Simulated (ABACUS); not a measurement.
**CaCl₂: geometry relaxation (part 1 of 3)**

The run: geometry relaxation of CaCl₂ (Pnnm, 6 atoms in the cell). Method and program: Kohn-Sham DFT of a periodic cell, r2SCAN, SG15 ONCV 1.2 PBE, no spin polarisation (ABACUS 3.10.1).

The structure derives from an entry of the Crystallography Open Database.

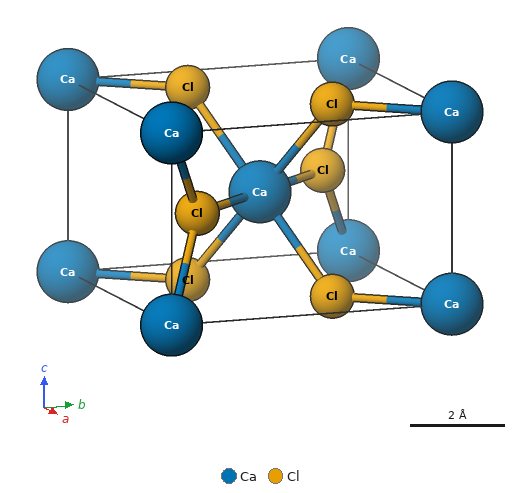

Figure 1. The structure as given in the input (ball-and-stick view of the cell of the calculation, seen slightly off an axis). Near neighbours in the crystal (not all of them lie inside the picture): Ca has 6 Cl at 2.70 to 2.77 Å; Cl has 3 Ca at 2.70 to 2.77 Å.

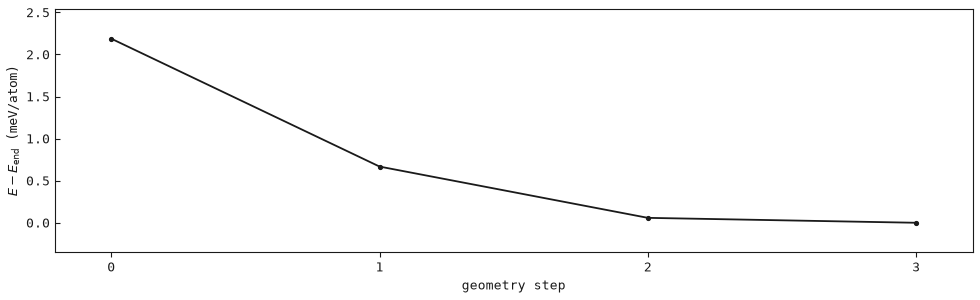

Figure 2. Progress of the relaxation, step by step (steps are counted from 0).

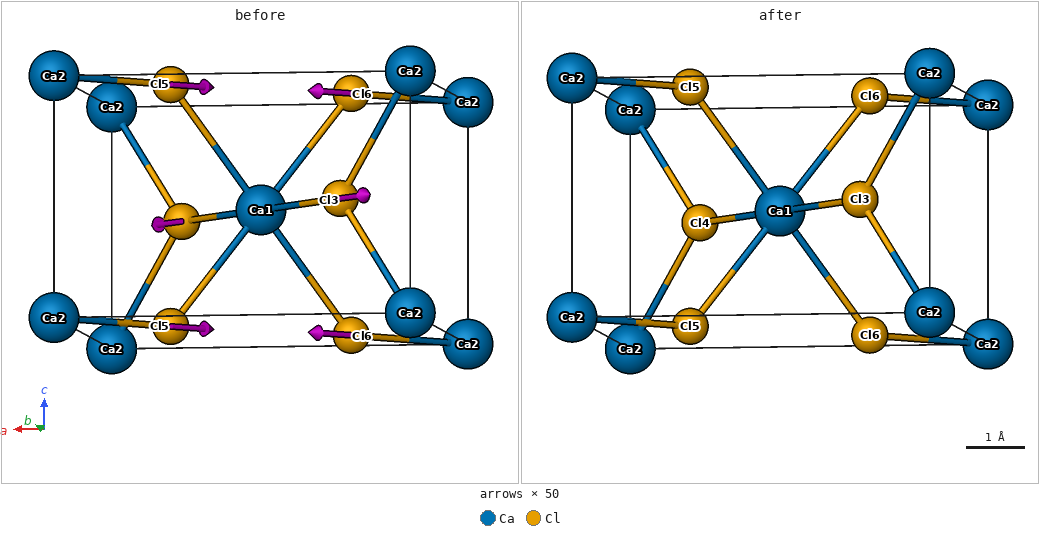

Figure 3. Before (left) and after (right) the relaxation, at one scale (ball-and-stick view of the cell of the calculation, seen at an oblique angle). The pink arrows give the displacements (without the part carried along by the change of the cell), magnified 50 times. The largest moves relative to the cell, 0.020 Å, are those of Cl3, Cl4, Cl5 and Cl6. Ca stays in place. The drawn cell changes as follows: a 6.240 → 6.265 Å (+0.4 %), b 6.430 → 6.494 Å (+1.0 %), c 4.200 → 4.154 Å (−1.1 %); the volume changes by +0.3 %. Among the contacts that change: Ca1–Cl3 2.704 → 2.744 Å, Ca1–Cl5 2.765 → 2.743 Å. The space group stays Pnnm (No. 58). The energy falls by 2.2 meV per atom in 3 geometry steps. Largest force component: 0.13 eV/Å at the start, 0.011 eV/Å at the end. The pressure goes from −0.03 to −0.03 GPa. (Atoms are counted from 1 in the order of the input.)

The input and output of the run follow.

## Input file
```
INPUT_PARAMETERS
suffix              CaCl2
calculation         cell-relax
basis_type          pw
pseudo_dir          ./
latname             so
symmetry            1
dft_functional      MGGA_X_R2SCAN+MGGA_C_R2SCAN
ecutwfc             79
pseudo_rcut         7
nspin               1
nbands              29
ks_solver           dav
smearing_method     fd
smearing_sigma      0.00367493
scf_thr             1e-08
scf_nmax            100
mixing_type         broyden
mixing_beta         0.7
cal_force           1
cal_stress          1
mixing_tau          1
relax_nmax          60
force_thr_ev        0.02
relax_method        cg
out_stru            1
stress_thr          0.5
kpar                4
```

## File STRU
```
ATOMIC_SPECIES
Ca 40.0780 Ca_ONCV_PBE-1.2.upf
Cl 35.4500 Cl_ONCV_PBE-1.2.upf

LATTICE_CONSTANT
11.7918910177

LATTICE_PARAMETERS
1.0304487179 0.6730769231

ATOMIC_POSITIONS
Direct

Ca
0.0
2
0.5000000000 0.5000000000 0.5000000000 1 1 1
0.0000000000 0.0000000000 0.0000000000 1 1 1

Cl
0.0
4
0.2250000000 0.8250000000 0.5000000000 1 1 1
0.7750000000 0.1750000000 0.5000000000 1 1 1
0.7250000000 0.6750000000 0.0000000000 1 1 1
0.2750000000 0.3250000000 0.0000000000 1 1 1
```

## File KPT
```
K_POINTS
0
Gamma
3 3 4 0 0 0
```

Launched with:
```bash
OMP_NUM_THREADS=1 mpirun -np 4 abacus > log
```

## Output
```
ABACUS v3.10.1

               Atomic-orbital Based Ab-initio Computation at UStc

 ------------------------------------------------------------------------------------

 READING GENERAL INFORMATION
                           global_out_dir = OUT.CaCl2/
                           global_in_card = INPUT
                               pseudo_dir = ./
                              orbital_dir =
                                    DSIZE = 4
                                    GSIZE = 1

 READING UNITCELL INFORMATION
                                    ntype = 2
                  lattice constant (Bohr) = 11.7919
              lattice constant (Angstrom) = 6.24

 READING ATOM TYPE 1
                               atom label = Ca
                      L=0, number of zeta = 1
                      L=1, number of zeta = 1
                      L=2, number of zeta = 1
             number of atom for this type = 2

 READING ATOM TYPE 2
                               atom label = Cl
                      L=0, number of zeta = 1
                      L=1, number of zeta = 1
                      L=2, number of zeta = 1
             number of atom for this type = 4

                        TOTAL ATOM NUMBER = 6
DIRECT COORDINATES
    atom                   x                   y                   z     mag                  vx                  vy                  vz
taud_Ca1            0.5000000000        0.5000000000        0.5000000000  0.0000        0.0000000000        0.0000000000        0.0000000000
taud_Ca2            0.0000000000        0.0000000000        0.0000000000  0.0000        0.0000000000        0.0000000000        0.0000000000
taud_Cl1            0.2250000000        0.8250000000        0.5000000000  0.0000        0.0000000000        0.0000000000        0.0000000000
taud_Cl2            0.7750000000        0.1750000000        0.5000000000  0.0000        0.0000000000        0.0000000000        0.0000000000
taud_Cl3            0.7250000000        0.6750000000        0.0000000000  0.0000        0.0000000000        0.0000000000        0.0000000000
taud_Cl4            0.2750000000        0.3250000000        0.0000000000  0.0000        0.0000000000        0.0000000000        0.0000000000

                          Volume (Bohr^3) = 1137.21
                             Volume (A^3) = 168.517

 Lattice vectors: (Cartesian coordinate: in unit of a_0)
                   +1                  +0                  +0
                   +0            +1.03045                  +0
                   +0                  +0           +0.673077
 Reciprocal vectors: (Cartesian coordinate: in unit of 2 pi/a_0)
                   +1                  -0                  +0
                   -0           +0.970451                  -0
                   +0                  -0            +1.48571
 The esolver type has been set to : ksdft_pw

                PAO radial cut off (Bohr) = 7

 Read in pseudopotential file is Ca_ONCV_PBE-1.2.upf
                     pseudopotential type = NC
          exchange-correlation functional = PBE
                 nonlocal core correction = 0
                        valence electrons = 10
                                     lmax = 2
                           number of zeta = 0
                     number of projectors = 6
                           L of projector = 0
                           L of projector = 0
                           L of projector = 1
                           L of projector = 1
                           L of projector = 2
                           L of projector = 2
 XC functional updated to : MGGA_X_R2SCAN+MGGA_C_R2SCAN
          exchange-correlation functional = MGGA_X_R2SCAN+MGGA_C_R2SCAN
                PAO radial cut off (Bohr) = 7

 Read in pseudopotential file is Cl_ONCV_PBE-1.2.upf
                     pseudopotential type = NC
          exchange-correlation functional = PBE
                 nonlocal core correction = 0
                        valence electrons = 7
                                     lmax = 1
                           number of zeta = 0
                     number of projectors = 4
                           L of projector = 0
                           L of projector = 0
                           L of projector = 1
                           L of projector = 1
 XC functional updated to : MGGA_X_R2SCAN+MGGA_C_R2SCAN
          exchange-correlation functional = MGGA_X_R2SCAN+MGGA_C_R2SCAN
     initial pseudo atomic orbital number = 0

 SETUP THE ELECTRONS NUMBER
            electron number of element Ca = 10
      total electron number of element Ca = 20
            electron number of element Cl = 7
      total electron number of element Cl = 28
            AUTOSET number of electrons:  = 48
                           occupied bands = 24
                                   NBANDS = 29
                                   NLOCAL = 54

%%%%%%%%%%%%%%%%%%%%%%%%%%%%%%%%%%%%%%%%%%%%%%%%%%%%%%%%%%%%%%%%%%%%%%%%%%%%%%%%%%%%%%%%%%%%%%%%%%%%%%%%%%
 Warning: the number of valence electrons in pseudopotential > 2 for Ca: [Ar] 4s2
 Pseudopotentials with additional electrons can yield (more) accurate outcomes, but may be less efficient.
 If you're confident that your chosen pseudopotential is appropriate, you can safely ignore this warning.
%%%%%%%%%%%%%%%%%%%%%%%%%%%%%%%%%%%%%%%%%%%%%%%%%%%%%%%%%%%%%%%%%%%%%%%%%%%%%%%%%%%%%%%%%%%%%%%%%%%%%%%%%%

 SETUP THE PLANE WAVE BASIS
 energy cutoff for charge/potential (unit:Ry) = 316
            fft grid for charge/potential = [ 72, 72, 45 ]
                        fft grid division = [ 1, 1, 1 ]
        big fft grid for charge/potential = [ 72, 72, 45 ]
                                     nbxx = 233280
                                     nrxx = 233280

 SETUP PLANE WAVES FOR CHARGE/POTENTIAL
                    number of plane waves = 107943
                         number of sticks = 3603

 PARALLEL PW FOR CHARGE/POTENTIAL
     PROC   COLUMNS(POT)             PW
        1           3603         107943
 --------------- sum -------------------
        1           3603         107943
                            number of |g| = 14565
                                  max |g| = 1112.96
                                  min |g| = 0

----------- Double Check Mixing Parameters Begin ------------
mixing_type: broyden
mixing_beta: 0.7
mixing_gg0: 1
mixing_gg0_min: 0.1
mixing_ndim: 8
----------- Double Check Mixing Parameters End ------------

 LATTICE VECTORS: (CARTESIAN COORDINATE: IN UNIT OF A0)
                   +1                  +0                  +0
                   +0            +1.03045                  +0
                   +0                  +0           +0.673077
                       right hand lattice = 1
                                   NORM_A = 1
                                   NORM_B = 1.03045
                                   NORM_C = 0.673077
                           ALPHA (DEGREE) = 90
                           BETA  (DEGREE) = 90
                           GAMMA (DEGREE) = 90

 The lattice vectors have been changed (STRU_SIMPLE.cif)

(for optimal symmetric configuration:)
                             BRAVAIS TYPE = 8
                     BRAVAIS LATTICE NAME = 08. Orthorhombic P(simple)
                                    ibrav = 8
                                    IBRAV = 8
                                  BRAVAIS = SIMPLE ORTHORHOMBIC CELL
                       LATTICE CONSTANT A = 0.673077
                                B/A RATIO = 1.48571
                                C/A RATIO = 1.53095
Original cell was already a primitive cell.
                        ROTATION MATRICES = 8
              PURE POINT GROUP OPERATIONS = 4
                   SPACE GROUP OPERATIONS = 8
                                       C2 = 1
                                       C3 = 0
                                       C4 = 0
                                       C6 = 0
                                       S1 = 1
                                       S3 = 0
                                       S4 = 0
                                       S6 = 0
                              POINT GROUP = C_2h
                                       C2 = 3
                                       C3 = 0
                                       C4 = 0
                                       C6 = 0
                                       S1 = 3
                                       S3 = 0
                                       S4 = 0
                                       S6 = 0
               POINT GROUP IN SPACE GROUP = D_2h

 SETUP K-POINTS
                                    nspin = 1
                   Input type of k points = Monkhorst-Pack(Gamma)
                                   nkstot = 36
                       right hand lattice = 1
(for reciprocal lattice: )
                             BRAVAIS TYPE = 8
                     BRAVAIS LATTICE NAME = 08. Orthorhombic P(simple)
                                    ibrav = 8
                       right hand lattice = 1
(for k-lattice: )
                             BRAVAIS TYPE = 8
                     BRAVAIS LATTICE NAME = 08. Orthorhombic P(simple)
                                    ibrav = 8
                       right hand lattice = 1
                        ROTATION MATRICES = 8
                               nkstot_ibz = 12
K-POINTS REDUCTION ACCORDING TO SYMMETRY
     IBZ    DIRECT_X    DIRECT_Y    DIRECT_Z  WEIGHT  ibz2bz
       1  0.00000000  0.00000000  0.00000000  0.0278       0
       2  0.33333333  0.00000000  0.00000000  0.0556       1
       3  0.00000000  0.33333333  0.00000000  0.0556       3
       4  0.33333333  0.33333333  0.00000000  0.1111       4
       5  0.00000000  0.00000000  0.25000000  0.0556       9
       6  0.33333333  0.00000000  0.25000000  0.1111      10
       7  0.00000000  0.33333333  0.25000000  0.1111      12
       8  0.33333333  0.33333333  0.25000000  0.2222      13
       9  0.00000000  0.00000000  0.50000000  0.0278      18
      10  0.33333333  0.00000000  0.50000000  0.0556      19
      11  0.00000000  0.33333333  0.50000000  0.0556      21
      12  0.33333333  0.33333333  0.50000000  0.1111      22

                               nkstot now = 12
[... K-POINTS DIRECT COORDINATES: 12 rows ...]

           k-point number in this process = 3
       minimum distributed K point number = 3
[... stars of the k points ...]

[... K-POINTS CARTESIAN COORDINATES: 3 rows ...]

[... K-POINTS DIRECT COORDINATES: 3 rows ...]

 SETUP PLANE WAVES FOR WAVE FUNCTIONS
     energy cutoff for wavefunc (unit:Ry) = 79
              fft grid for wave functions = [ 72, 72, 45 ]
                    number of plane waves = 14295
                         number of sticks = 933
```

The r2SCAN cell relaxation behind this (6 atoms in its input) took 7.1 min of wall time on 4 MPI ranks of Intel Xeon Platinum 8375C (Ice Lake). The host was shared with other jobs, which can slow a run.
